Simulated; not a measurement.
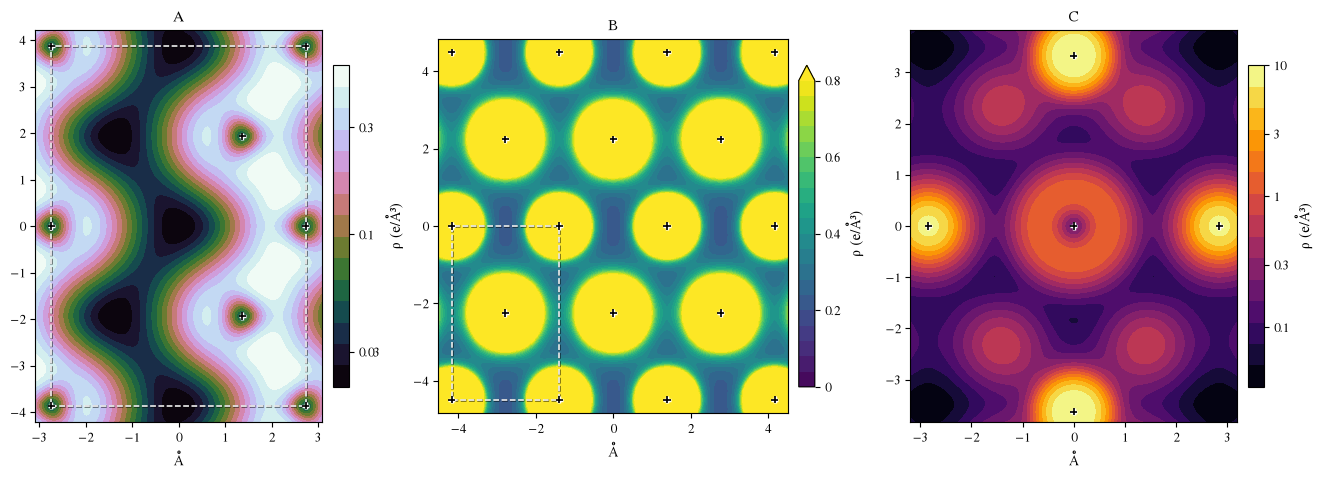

The valence charge density (pseudo) of 3 systems, each on a plane through atoms (crosses mark nuclei in the plane).

Level of theory: DFT PBE, scalar-relativistic, plane waves, PAW.

System 1: Si, the (110) plane of the conventional cell. Space group Fd-3m.

System 2: BaTiO3, the (010) plane of the conventional cell. Space group R3m; changed on purpose from its base cell (atom 2 (Ti) moved -0.150 A along Cartesian [1 1 1]); not relaxed (largest force 0.5 eV/Å); computed without spin polarisation.

```xyz
15
Lattice="4.0192 -4.0192 0.0000 0.0000 4.0192 -4.0193 4.0192 4.0192 4.0193" Properties=species:S:1:pos:R:3 pbc="T T T"
Ba    0.0000    0.0000    0.0000
Ba    4.0192    0.0000    0.0000
Ba    4.0192    4.0193    0.0000
Ti    1.9230    1.9230   -2.0963
Ti    1.9230    1.9230    1.9230
Ti    5.9423    1.9230    1.9231
O     2.0096   -2.0096    0.0000
O     2.0096    2.0096    0.0000
O     6.0288    2.0097    0.0000
O     2.0096    0.0000   -2.0096
O     2.0096    4.0192   -2.0096
O     6.0288    0.0000    2.0096
O     0.0000    2.0096   -2.0096
O     4.0192    2.0096   -2.0096
O     4.0192    2.0097    2.0096
```

System 3: MnIr, the (011̄) plane of the conventional cell. Space group P4/mmm; spin-polarised.

```
CELL_PARAMETERS angstrom
2.78167 0.00000 0.00000
0.00000 2.78167 0.00000
0.00000 0.00000 3.52525
ATOMIC_POSITIONS crystal
Mn 0.50000 0.50000 0.50000
Ir 0.00000 0.00000 0.00000
```

Which map belongs to which system?

Panel A is system 1, Si: the plane holds Si. Si–Si (2.37 Å): ρ is about 0.56 e/Å³ halfway. Panel B is system 3, MnIr: the plane holds Mn and Ir. Mn–Ir (2.64 Å): ρ is about 0.39 e/Å³ halfway. Panel C is system 2, BaTiO3: the plane holds Ba, Ti and O. Ba–O (2.84 Å): ρ is about 0.19 e/Å³ halfway.

Wall times: PBE single point (2 runs, 2 to 5 atoms), 8.2 to 37 s each on 1 to 4 threads; PBE cell relaxation (2 atoms), 7.9 min on one thread. They ran on various AMD EPYC and Intel Xeon processors. Launch command of the longest: `dft run input.yaml --threads 1 --pin off --max-ram 2560MiB --backend cpu --events-out ev --progress --plain --runs-dir out`. The times give a sense of scale, and aren't a controlled comparison. The hosts were shared with other jobs. The program was a development build.
